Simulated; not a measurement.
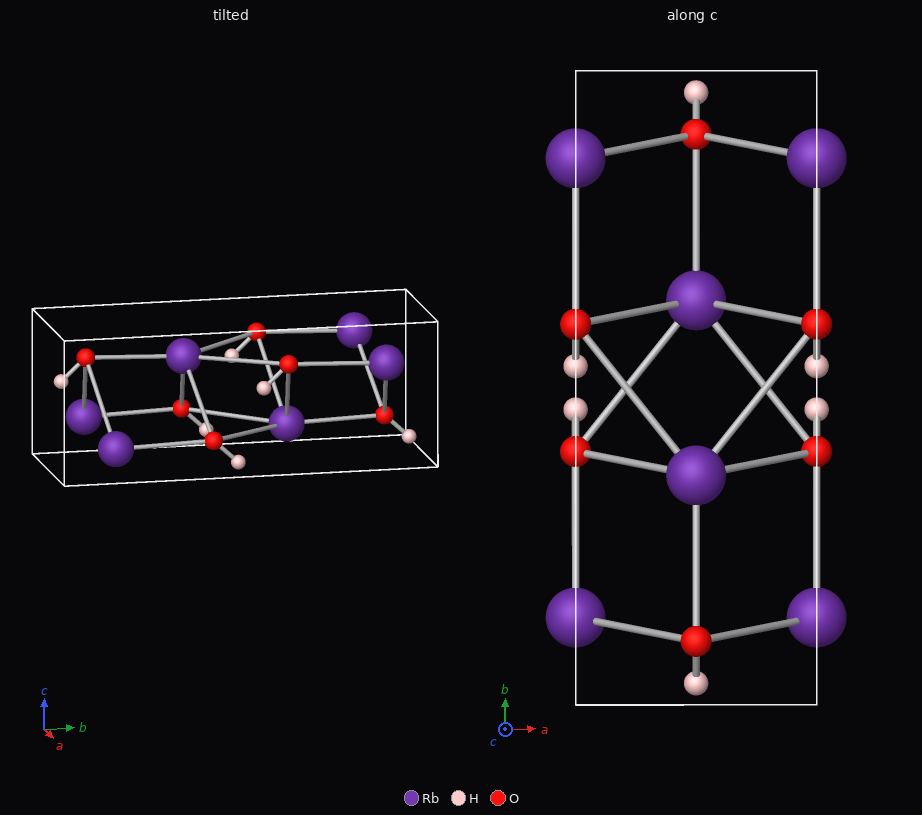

The figure gives a ball-and-stick picture of the atoms, viewed slightly off an axis and along the c axis. The edges of the drawn cell (a repeat of the simulation cell) are marked.

RbHO, a = 4.119 Å, b = 10.837 Å, c = 4.220 Å, α = 90.00°, β = 90.00°, γ = 89.97°. Within 0.01 Å the space group is Cmc2_1 (No. 36), base-centred orthorhombic. Source of the structure: a structure listed in the Materials Project. Earlier steps of the study, as a rule a relaxation of our own, may have changed the cell and positions, so they can lie some per cent off the listed ones. It was the input of a calculation with the program.

This one geometry was computed with an electronic-structure code (DFT, plane waves, PAW) at six levels of theory: Hartree-Fock, HSE06, dielectric-dependent PBE0 (fraction 1/eps_inf of PBE), PBE with spin-orbit coupling, PBE0 and r2SCAN. It was relaxed beforehand with r2SCAN.

Question: Which level gives the highest pressure at this volume, and what does that say about its equilibrium volume?

Answer: Highest: PBE with spin-orbit coupling (2.0 GPa), which points to the largest equilibrium volume. Lowest, with the smallest volume: dielectric-dependent PBE0 (fraction 1/eps_inf of PBE) (-0.4 GPa) and r2SCAN (0.0 GPa). Levels within 0.5 GPa of each other can't be told apart.

Question: How does the band gap change with the level of theory?

Answer: PBE with spin-orbit coupling: a gap of 3.71 eV, direct; r2SCAN: a gap of 4.33 eV, direct; HSE06: a gap of 5.32 eV, direct; PBE0: a gap of 6.06 eV, direct; dielectric-dependent PBE0 (fraction 1/eps_inf of PBE): a gap of 7.37 eV, direct; Hartree-Fock: a gap of 13.58 eV, direct.

Question: Collect the results in a table.

Answer:
| level | cutoff (eV) | k-mesh of the run's cell | gap (eV) | pressure (GPa) |
| --- | --- | --- | --- | --- |
| Hartree-Fock | 420 | 4×4×4 | 13.58 | 1.3 |
| HSE06 | 420 | 4×4×4 | 5.32 | 0.5 |
| dielectric-dependent PBE0 (fraction 1/eps_inf of PBE) | 420 | 4×4×4 | 7.37 | -0.4 |
| PBE with spin-orbit coupling | 420 | 6×6×6 | 3.71 | 2.0 |
| PBE0 | 420 | 4×4×4 | 6.06 | 0.4 |
| r2SCAN | 500 | 6×6×6 | 4.33 | 0.0 |

Gaps are taken on the k-mesh, the band path or extra points of each run.

Cost: 6 timed runs behind this (inputs of 6 atoms) needed 5.7 to 52 s of wall time each (median 36 s), on 4 threads of Intel Xeon 6975P-C (Granite Rapids). Among them: r2SCAN single point, 5.7 s; HSE06 single point, 35 s; PBE0 single point, 37 s. Launch command: `dft run input.yaml --threads 4 --pin off --max-ram 5529MiB --backend cpu --events-out ev --progress --plain --runs-dir out`. The times give a sense of scale, and aren't a controlled comparison. The hosts were shared, and the program was a development build.
